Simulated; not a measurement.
Consider CaC₂.

The calculation's input:

```
crystal:
  lattice:
    - [1.9443979843, 1.1225986996, 3.9538747767]
    - [-1.9443979843, 1.1225986996, 3.9538747767]
    - [0.0, -2.2451973993, 3.9538747767]
  atoms:
    - { symbol: Ca, position: [0.0, 0.0, 0.0] }
    - { symbol: C, position: [0.447085, 0.447085, 0.447085] }
    - { symbol: C, position: [0.552915, 0.552915, 0.552915] }
hamiltonian:
  xc: pbesol
  pseudopotentials: { kind: paw }
kpoints:
  mp_grid: { grid: [5, 5, 5] }
scf:
  occupations: { method: fermi_dirac, width: 0.05 }
  n_extra_bands: 7
output:
  forces: true
  stress: true
  eigenvalues: true
  dos: { projected: true, de: 0.05, nscf_kmesh: { grid: [8, 8, 8] } }
  write_density: true
  write_potential: true
  elf: true
  volumetric_format: npy
```

Command:

```sh
dft run input.yaml --threads 2 --pin off --max-ram 5632MiB --backend cpu --events-out ev --progress --plain --runs-dir out
```

Below, planes, directions and counts refer to the conventional cell (a = 3.89 Å, b = 3.89 Å, c = 11.86 Å, α = 90.00°, β = 90.00°, γ = 120.00°).

Space group R-3m; a structure from a database of computed crystals, not necessarily the ambient phase; computed pressure about −3 GPa in this cell.

All numbers below come from Kohn-Sham DFT of a periodic cell, PBEsol, built-in PAW.

Q: What will maps of the valence pseudo-density and electron localisation function show?

A: C–C (1.26 Å): ρ is about 2.8 e/Å³ halfway; the ELF peaks at about 0.90 between the atoms (inside overlapping PAW spheres, so only a guide); a short, multiple covalent bond.
Ca–C (2.62 Å): ρ is about 0.18 e/Å³ halfway; the ELF peaks at about 0.85 in the valence shell of C, 0.8 Å from its nucleus, and is about 0.15 at the midpoint: no localised pair shows between them.

Q: Does the calculation make it a metal, or give it a gap?

A: It is gapped, with a Kohn–Sham gap of 3.0 eV on the k-point mesh (the band edges may lie off the mesh, which would make the gap smaller).

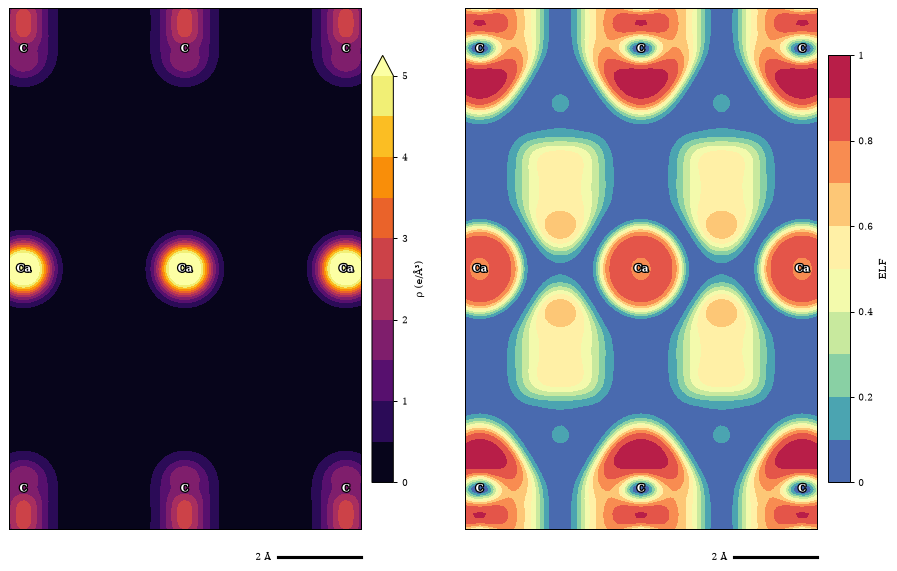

Computed valence pseudo-density and electron localisation function on the (100) plane of the conventional cell, in this order. 

The density is the valence pseudo-density of a PAW calculation; it isn't the true density close to the nuclei.

Timing: the run behind this (3 atoms in its input) took 2 s of wall time on 2 threads of Arm Neoverse V1, with a peak memory of 0.29 GiB. The host was shared, and the program was a development build.
